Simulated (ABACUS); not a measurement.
# Run report: BaF2, band-structure run

BaF2 (Fm-3m, 3 atoms in the cell), computed with Kohn-Sham DFT of a periodic cell, SCAN, SG15 ONCV 1.2 PBE, no spin polarisation (ABACUS 3.10.1).

The structure derives from an entry of the Crystallography Open Database. It belongs to a series of runs on one base structure; here: bands on the converged density.

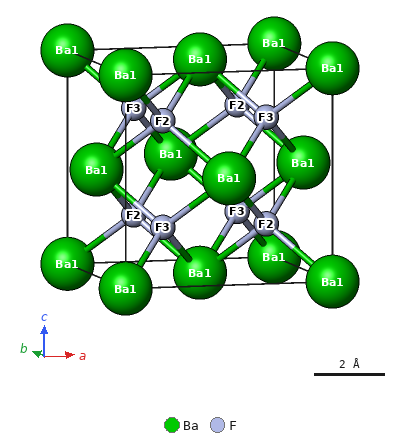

The structure (ball-and-stick view of the cell 4 times as large as that of the calculation, set on its symmetry axes, seen slightly off an axis; atoms are numbered from 1 in the order of the input).

**Input**
```
INPUT_PARAMETERS
suffix              BaF2
calculation         nscf
basis_type          pw
pseudo_dir          ./
symmetry            -1
dft_functional      scan
ecutwfc             97.0
pseudo_rcut         10
nspin               1
nbands              22
ks_solver           dav
smearing_method     fd
smearing_sigma      0.00367493
scf_thr             1e-08
scf_nmax            100
mixing_type         broyden
mixing_beta         0.7
mixing_tau          1
init_chg            file
pw_diag_thr         1e-07
out_band            1
kpar                4
```

**File STRU**
```
ATOMIC_SPECIES
Ba 137.3270 Ba_ONCV_PBE-1.2.upf
F 18.9984 F_ONCV_PBE-1.2.upf

LATTICE_CONSTANT
8.2848101991

LATTICE_VECTORS
0.0000000000 0.7071067812 0.7071067812
0.7071067812 0.0000000000 0.7071067812
0.7071067812 0.7071067812 0.0000000000

ATOMIC_POSITIONS
Cartesian

Ba
0.0
1
0.0000000000 0.0000000000 0.0000000000 1 1 1

F
0.0
2
1.0606601718 1.0606601718 1.0606601718 1 1 1
0.3535533906 0.3535533906 0.3535533906 1 1 1
```

**File KPT**
```
K_POINTS
12
Line
0.00000000 0.00000000 0.00000000 10 // G
0.50000000 0.00000000 0.50000000 10 // X
0.50000000 0.25000000 0.75000000 10 // W
0.37500000 0.37500000 0.75000000 10 // K
0.00000000 0.00000000 0.00000000 10 // G
0.50000000 0.50000000 0.50000000 10 // L
0.62500000 0.25000000 0.62500000 10 // U
0.50000000 0.25000000 0.75000000 10 // W
0.50000000 0.50000000 0.50000000 10 // L
0.37500000 0.37500000 0.75000000 1 // K
0.62500000 0.25000000 0.62500000 10 // U
0.50000000 0.00000000 0.50000000 1 // X
```

Launched with:
```bash
OMP_NUM_THREADS=1 mpirun -np 4 abacus > log
```

**The program's output**
```
ABACUS v3.10.1

               Atomic-orbital Based Ab-initio Computation at UStc

 ------------------------------------------------------------------------------------

 READING GENERAL INFORMATION
                           global_out_dir = OUT.BaF2/
                           global_in_card = INPUT
                               pseudo_dir = ./
                              orbital_dir =
                                    DSIZE = 4
                                    GSIZE = 1

 READING UNITCELL INFORMATION
                                    ntype = 2
                  lattice constant (Bohr) = 8.28481
              lattice constant (Angstrom) = 4.38413

 READING ATOM TYPE 1
                               atom label = Ba
                      L=0, number of zeta = 1
                      L=1, number of zeta = 1
                      L=2, number of zeta = 1
             number of atom for this type = 1

 READING ATOM TYPE 2
                               atom label = F
                      L=0, number of zeta = 1
                      L=1, number of zeta = 1
                      L=2, number of zeta = 1
             number of atom for this type = 2

                        TOTAL ATOM NUMBER = 3
CARTESIAN COORDINATES ( UNIT =       8.284810199100 Bohr ).
    atom                   x                   y                   z     mag                  vx                  vy                  vz
tauc_Ba1            0.0000000000        0.0000000000        0.0000000000  0.0000        0.0000000000        0.0000000000        0.0000000000
tauc_F1            1.0606601718        1.0606601718        1.0606601718  0.0000        0.0000000000        0.0000000000        0.0000000000
tauc_F2            0.3535533906        0.3535533906        0.3535533906  0.0000        0.0000000000        0.0000000000        0.0000000000

                          Volume (Bohr^3) = 402.099
                             Volume (A^3) = 59.5848

 Lattice vectors: (Cartesian coordinate: in unit of a_0)
                   +0           +0.707107           +0.707107
            +0.707107                  +0           +0.707107
            +0.707107           +0.707107                  +0
 Reciprocal vectors: (Cartesian coordinate: in unit of 2 pi/a_0)
            -0.707107           +0.707107           +0.707107
            +0.707107           -0.707107           +0.707107
            +0.707107           +0.707107           -0.707107
 The esolver type has been set to : ksdft_pw

                PAO radial cut off (Bohr) = 10

 Read in pseudopotential file is Ba_ONCV_PBE-1.2.upf
                     pseudopotential type = NC
          exchange-correlation functional = PBE
                 nonlocal core correction = 0
                        valence electrons = 10
                                     lmax = 3
                           number of zeta = 0
                     number of projectors = 8
                           L of projector = 0
                           L of projector = 0
                           L of projector = 1
                           L of projector = 1
                           L of projector = 2
                           L of projector = 2
                           L of projector = 3
                           L of projector = 3
 XC functional updated to : scan
          exchange-correlation functional = SCAN
                PAO radial cut off (Bohr) = 10

 Read in pseudopotential file is F_ONCV_PBE-1.2.upf
                     pseudopotential type = NC
          exchange-correlation functional = PBE
                 nonlocal core correction = 0
                        valence electrons = 7
                                     lmax = 1
                           number of zeta = 0
                     number of projectors = 4
                           L of projector = 0
                           L of projector = 0
                           L of projector = 1
                           L of projector = 1
 XC functional updated to : scan
          exchange-correlation functional = SCAN
     initial pseudo atomic orbital number = 0

 SETUP THE ELECTRONS NUMBER
            electron number of element Ba = 10
      total electron number of element Ba = 10
             electron number of element F = 7
       total electron number of element F = 14
            AUTOSET number of electrons:  = 24
                           occupied bands = 12
                                   NBANDS = 22
                                   NLOCAL = 27

%%%%%%%%%%%%%%%%%%%%%%%%%%%%%%%%%%%%%%%%%%%%%%%%%%%%%%%%%%%%%%%%%%%%%%%%%%%%%%%%%%%%%%%%%%%%%%%%%%%%%%%%%%
 Warning: the number of valence electrons in pseudopotential > 2 for Ba: [Xe] 6s2
 Pseudopotentials with additional electrons can yield (more) accurate outcomes, but may be less efficient.
 If you're confident that your chosen pseudopotential is appropriate, you can safely ignore this warning.
%%%%%%%%%%%%%%%%%%%%%%%%%%%%%%%%%%%%%%%%%%%%%%%%%%%%%%%%%%%%%%%%%%%%%%%%%%%%%%%%%%%%%%%%%%%%%%%%%%%%%%%%%%

 SETUP THE PLANE WAVE BASIS
 energy cutoff for charge/potential (unit:Ry) = 388
            fft grid for charge/potential = [ 54, 54, 54 ]
                        fft grid division = [ 1, 1, 1 ]
        big fft grid for charge/potential = [ 54, 54, 54 ]
                                     nbxx = 157464
                                     nrxx = 157464

 SETUP PLANE WAVES FOR CHARGE/POTENTIAL
                    number of plane waves = 51733
                         number of sticks = 1813

 PARALLEL PW FOR CHARGE/POTENTIAL
     PROC   COLUMNS(POT)             PW
        1           1813          51733
 --------------- sum -------------------
        1           1813          51733
                            number of |g| = 453
                                  max |g| = 674
                                  min |g| = 0

----------- Double Check Mixing Parameters Begin ------------
mixing_type: broyden
mixing_beta: 0.7
mixing_gg0: 1
mixing_gg0_min: 0.1
mixing_ndim: 8
----------- Double Check Mixing Parameters End ------------

 SETUP K-POINTS
                                    nspin = 1
                                   nkstot = 102
K-POINTS DIRECT COORDINATES
 KPOINTS    DIRECT_X    DIRECT_Y    DIRECT_Z  WEIGHT
       1  0.00000000  0.00000000  0.00000000  1.0000
       2  0.05000000  0.00000000  0.05000000  1.0000
       3  0.10000000  0.00000000  0.10000000  1.0000
       4  0.15000000  0.00000000  0.15000000  1.0000
       5  0.20000000  0.00000000  0.20000000  1.0000
       6  0.25000000  0.00000000  0.25000000  1.0000
       7  0.30000000  0.00000000  0.30000000  1.0000
       8  0.35000000  0.00000000  0.35000000  1.0000
       9  0.40000000  0.00000000  0.40000000  1.0000
      10  0.45000000  0.00000000  0.45000000  1.0000
      11  0.50000000  0.00000000  0.50000000  1.0000
      12  0.50000000  0.02500000  0.52500000  1.0000
      13  0.50000000  0.05000000  0.55000000  1.0000
      14  0.50000000  0.07500000  0.57500000  1.0000
      15  0.50000000  0.10000000  0.60000000  1.0000
      16  0.50000000  0.12500000  0.62500000  1.0000
      17  0.50000000  0.15000000  0.65000000  1.0000
      18  0.50000000  0.17500000  0.67500000  1.0000
      19  0.50000000  0.20000000  0.70000000  1.0000
      20  0.50000000  0.22500000  0.72500000  1.0000
      21  0.50000000  0.25000000  0.75000000  1.0000
      22  0.48750000  0.26250000  0.75000000  1.0000
      23  0.47500000  0.27500000  0.75000000  1.0000
      24  0.46250000  0.28750000  0.75000000  1.0000
      25  0.45000000  0.30000000  0.75000000  1.0000
      26  0.43750000  0.31250000  0.75000000  1.0000
      27  0.42500000  0.32500000  0.75000000  1.0000
      28  0.41250000  0.33750000  0.75000000  1.0000
      29  0.40000000  0.35000000  0.75000000  1.0000
      30  0.38750000  0.36250000  0.75000000  1.0000
[... 72 further k points ...]

           k-point number in this process = 26
       minimum distributed K point number = 25

[... K-POINTS CARTESIAN COORDINATES: 26 rows ...]

[... K-POINTS DIRECT COORDINATES: 26 rows ...]

 SETUP PLANE WAVES FOR WAVE FUNCTIONS
     energy cutoff for wavefunc (unit:Ry) = 97
              fft grid for wave functions = [ 54, 54, 54 ]
                    number of plane waves = 7799
                         number of sticks = 511

 PARALLEL PW FOR WAVE FUNCTIONS
     PROC   COLUMNS(POT)             PW
        1            511           7799
 --------------- sum -------------------
        1            511           7799

 SETUP NONLOCAL PSEUDOPOTENTIALS IN PLANE WAVE BASIS
 Ba non-local projectors:
 projector 1 L=0
 projector 2 L=0
 projector 3 L=1
 projector 4 L=1
 projector 5 L=2
 projector 6 L=2
 projector 7 L=3
 projector 8 L=3
 F non-local projectors:
 projector 1 L=0
 projector 2 L=0
 projector 3 L=1
 projector 4 L=1
      TOTAL NUMBER OF NONLOCAL PROJECTORS = 48

 Init Non-Local PseudoPotential table :
 Init Non-Local-Pseudopotential done.

                                     npwx = 6588

 -------------------------------------------
 NONSELF-CONSISTENT
 -------------------------------------------
                                 init_chg = file
 try to read charge from file
 Read in the charge density: OUT.BaF2//BaF2-CHARGE-DENSITY.restart
 try to read kinetic energy density from file
 Read in the kinetic energy density: OUT.BaF2//BaF2-TAU-DENSITY.restart

 PW ALGORITHM --------------- ION=   1  ELEC=   1--------------------------------

 k(1/102) Iter steps (avg)=29 threshold=1e-07

 k(2/102) Iter steps (avg)=51 threshold=1e-07

 k(3/102) Iter steps (avg)=28 threshold=1e-07
 k(4/102) Iter steps (avg)=27 threshold=1e-07

 k(5/102) Iter steps (avg)=26 threshold=1e-07
 k(6/102) Iter steps (avg)=25 threshold=1e-07
 k(7/102) Iter steps (avg)=23 threshold=1e-07
 k(8/102) Iter steps (avg)=24 threshold=1e-07
 k(9/102) Iter steps (avg)=26 threshold=1e-07
 k(10/102) Iter steps (avg)=22 threshold=1e-07
 k(11/102) Iter steps (avg)=22 threshold=1e-07
 k(12/102) Iter steps (avg)=23 threshold=1e-07
 k(13/102) Iter steps (avg)=22 threshold=1e-07

 k(14/102) Iter steps (avg)=22 threshold=1e-07

 k(15/102) Iter steps (avg)=22 threshold=1e-07

 k(16/102) Iter steps (avg)=24 threshold=1e-07

 k(17/102) Iter steps (avg)=24 threshold=1e-07

 k(18/102) Iter steps (avg)=25 threshold=1e-07

 k(19/102) Iter steps (avg)=23 threshold=1e-07

 k(20/102) Iter steps (avg)=25 threshold=1e-07

 k(21/102) Iter steps (avg)=25 threshold=1e-07
 k(22/102) Iter steps (avg)=27 threshold=1e-07
 k(23/102) Iter steps (avg)=25 threshold=1e-07
 k(24/102) Iter steps (avg)=26 threshold=1e-07
 k(25/102) Iter steps (avg)=25 threshold=1e-07
 k(26/102) Iter steps (avg)=25 threshold=1e-07
[... levels at 26 k points of this process ...]

 Density error is 0.00000000000
                          Error Threshold = 1.00000000000e-07
----------------------------------------------------------
     Energy           Rydberg                 eV
----------------------------------------------------------
 E_KohnSham     -147.6488803594      -2008.8660762082
 E_KS(sigma->0) -147.6488803594      -2008.8660762082
 E_Harris       -147.6488803594      -2008.8660762082
 E_band         -9.0383293845        -122.9727800297
 E_one_elec     -57.9007075453       -787.7795408470
 E_Hartree      42.3124183165        575.6899852644
 E_xc           -26.3003775340       -357.8349940132
 E_Ewald        -105.7602135967      -1438.9415266124
 E_entropy(-TS) 0.0000000000         0.0000000000
 E_descf        0.0000000000         0.0000000000
 E_exx          0.0000000000         0.0000000000
 E_Fermi        0.3221435568         4.3829879465
----------------------------------------------------------

 charge density convergence is achieved
 final etot is -2008.8660762 eV
 EFERMI = 4.3829879465 eV

 STATE ENERGY(eV) AND OCCUPATIONS    NSPIN == 1
 1/26 kpoint (Cartesian) = 0.0000 0.0000 0.0000 (6423 pws)
       1       -21.1863      0.0196078
       2       -17.7896      0.0196078
       3       -17.6414      0.0196078
       4       -5.32272      0.0196078
       5       -5.32272      0.0196078
       6       -5.32272      0.0196078
       7        1.06814      0.0196078
       8        1.06814      0.0196078
       9        1.06814      0.0196078
      10        2.42573      0.0196078
      11        2.42573      0.0196078
      12        2.42573      0.0196078
      13        9.79510    1.92044e-49
      14        12.5574    1.95288e-73
      15        12.5574    1.95288e-73
      16        14.8992        0.00000
      17        14.8992        0.00000
      18        14.8992        0.00000
      19        17.3762        0.00000
      20        17.3762        0.00000
      21        17.3762        0.00000
      22        19.6688        0.00000

 2/26 kpoint (Cartesian) = 0.0000 0.070711 0.0000 (6451 pws)
       1       -21.1785      0.0196078
       2       -17.7923      0.0196078
       3       -17.6509      0.0196078
       4       -5.33344      0.0196078
       5       -5.33344      0.0196078
       6       -5.31976      0.0196078
       7        1.08657      0.0196078
       8        1.08657      0.0196078
       9        1.09572      0.0196078
      10        2.38441      0.0196078
      11        2.43018      0.0196078
      12        2.43018      0.0196078
      13        9.87319    4.02822e-50
      14        12.5187    4.23303e-73
      15        12.5831    1.16771e-73
      16        14.8377        0.00000
      17        14.9094        0.00000
      18        14.9094        0.00000
      19        17.3856        0.00000
      20        17.3856        0.00000
      21        17.3896        0.00000
      22        19.6831        0.00000

 3/26 kpoint (Cartesian) = 0.0000 0.14142 0.0000 (6467 pws)
       1       -21.1557      0.0196078
       2       -17.8003      0.0196078
       3       -17.6787      0.0196078
       4       -5.36426      0.0196078
       5       -5.36426      0.0196078
       6       -5.31105      0.0196078
       7        1.14060      0.0196078
       8        1.14060      0.0196078
       9        1.17670      0.0196078
      10        2.26750      0.0196078
      11        2.44217      0.0196078
      12        2.44217      0.0196078
      13        10.0962    4.65318e-52
      14        12.4118    3.58988e-72
      15        12.6595    2.53220e-74
      16        14.6607        0.00000
      17        14.9401        0.00000
      18        14.9401        0.00000
      19        17.4106        0.00000
      20        17.4106        0.00000
      21        17.4450        0.00000
      22        19.6091        0.00000

 4/26 kpoint (Cartesian) = 0.0000 0.21213 0.0000 (6467 pws)
       1       -21.1195      0.0196078
       2       -17.8127      0.0196078
       3       -17.7227      0.0196078
       4       -5.41148      0.0196078
       5       -5.41148      0.0196078
       6       -5.29707      0.0196078
       7        1.22669      0.0196078
       8        1.22669      0.0196078
       9        1.30561      0.0196078
      10        2.09344      0.0196078
      11        2.45787      0.0196078
      12        2.45787      0.0196078
      13        10.4238    6.64299e-55
      14        12.2762    5.40815e-71
      15        12.7843    2.08575e-75
      16        14.3884        0.00000
      17        14.9909        0.00000
      18        14.9909        0.00000
      19        17.4413        0.00000
      20        17.4413        0.00000
      21        17.5712        0.00000
      22        19.4182        0.00000

 5/26 kpoint (Cartesian) = 0.0000 0.28284 0.0000 (6478 pws)
       1       -21.0725      0.0196078
       2       -17.8282      0.0196078
       3       -17.7795      0.0196078
       4       -5.46966      0.0196078
       5       -5.46966      0.0196078
       6       -5.27871      0.0196078
       7        1.33949      0.0196078
       8        1.33949      0.0196078
       9        1.47329      0.0196078
      10        1.88608      0.0196078
      11        2.47152      0.0196078
      12        2.47152      0.0196078
      13        10.7494    9.87704e-58
      14        12.2266    1.45744e-70
      15        12.9533    7.11235e-77
      16        14.0491    2.15396e-86
      17        15.0608        0.00000
      18        15.0608        0.00000
      19        17.4624        0.00000
      20        17.4624        0.00000
      21        17.7833        0.00000
      22        19.1598        0.00000

 6/26 kpoint (Cartesian) = 0.0000 0.35355 0.0000 (6454 pws)
       1       -21.0184      0.0196078
       2       -17.8454      0.0196078
       3       -17.8444      0.0196078
       4       -5.53255      0.0196078
       5       -5.53255      0.0196078
       6       -5.25739      0.0196078
       7        1.47252      0.0196078
       8        1.47252      0.0196078
       9        1.66674      0.0196078
      10        1.66932      0.0196078
      11        2.47638      0.0196078
      12        2.47638      0.0196078
      13        10.8728    8.37148e-59
      14        12.4802    9.14088e-73
      15        13.1592    1.15709e-78
      16        13.6756    3.78231e-83
      17        15.1474        0.00000
      18        15.1474        0.00000
      19        17.4565        0.00000
      20        17.4565        0.00000
      21        18.0728        0.00000
      22        18.8471        0.00000

[... levels at 20 further k points ...]

 --------------------------------------------
 !FINAL_ETOT_IS -2008.866076208211 eV
 --------------------------------------------

 Output bands in file: OUT.BaF2/BANDS_1.dat
```

**Standard output**
```
ABACUS v3.10.1

               Atomic-orbital Based Ab-initio Computation at UStc

 dft_functional readin is: scan
 dft_functional in pseudopot file is: PBE
 Please make sure this is what you need
 dft_functional readin is: scan
 dft_functional in pseudopot file is: PBE
 Please make sure this is what you need

%%%%%%%%%%%%%%%%%%%%%%%%%%%%%%%%%%%%%%%%%%%%%%%%%%%%%%%%%%%%%%%%%%%%%%%%%%%%%%%%%%%%%%%%%%%%%%%%%%%%%%%%%
 Warning: the number of valence electrons in pseudopotential > 2 for Ba: [Xe] 6s2
 Pseudopotentials with additional electrons can yield (more) accurate outcomes, but may be less efficient.
 If you're confident that your chosen pseudopotential is appropriate, you can safely ignore this warning.
%%%%%%%%%%%%%%%%%%%%%%%%%%%%%%%%%%%%%%%%%%%%%%%%%%%%%%%%%%%%%%%%%%%%%%%%%%%%%%%%%%%%%%%%%%%%%%%%%%%%%%%%%

 UNIFORM GRID DIM        : 54 * 54 * 54
 UNIFORM GRID DIM(BIG)   : 54 * 54 * 54
 ---------------------------------------------------------
 ---------------------------------------------------------
 SPIN    KPOINTS         PROCESSORS  THREADS
 1       102             4           4
 ---------------------------------------------------------
 Use plane wave basis
 ---------------------------------------------------------
 ELEMENT NATOM       XC
 Ba      1
 F       2
 ---------------------------------------------------------
 Initial plane wave basis and FFT box
 ---------------------------------------------------------
 -------------------------------------------
 NONSELF-CONSISTENT :
 -------------------------------------------
 START CHARGE      : file
 ITER       ETOT/eV          EDIFF/eV         DRHO         DKIN     TIME/s
 DA1     -2.00886608e+03   0.00000000e+00   0.0000e+00   0.0000e+00 138.83
```

**Summary**

- outcome: converged
- space group (tolerance 0.01 Å): Fm-3m (225)
- electrons treated: 24
- Fermi energy of the self-consistent step: 4.373 eV
- gap on the band path: 7.27 eV
- hardware: 4 threads of Intel Xeon (Sapphire Rapids), 16 GiB of memory available, shared host
- wall time: 2.3 min (CPU time 9.3 min)
- peak memory: 0.72 GiB
